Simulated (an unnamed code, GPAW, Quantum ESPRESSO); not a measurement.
Misses of the computed bulk modulus against measured values for 7 crystals, in order of the measured value (77 to 443 GPa). Calculated with the unnamed code, GPAW, Quantum ESPRESSO for static lattices; spin-orbit coupling is off unless named.

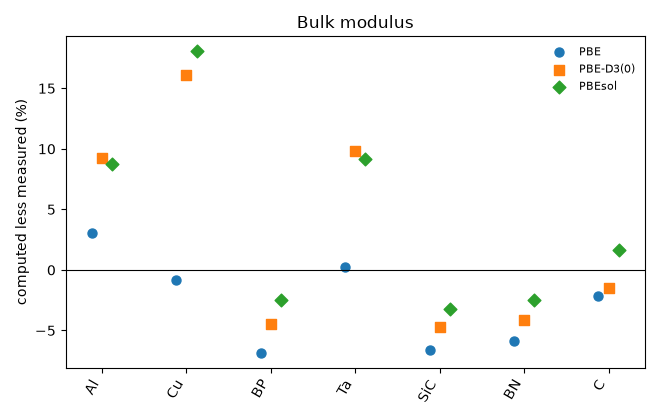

### Which level lies closest to the measurements, and where is the worst miss?

PBE lies closest. Mean absolute errors: PBE 3.7, PBEsol 6.6, PBE-D3(0) 7.1 %; mean signed errors: PBE -2.7, PBE-D3(0) +2.9, PBEsol +4.2. The worst miss is PBEsol on Cu (+18.0). Measured values as reported or quoted in pmc:3831299, doi:10.1107/S0021889813023728; arxiv:1901.06272; pmc:10161880, doi:10.1107/S160057752300108X; arxiv:1208.3664; arxiv:1910.08312; arxiv:1701.05631; arxiv:1808.08201.

The unnamed code was a development build. The version of Quantum ESPRESSO was 7.5.
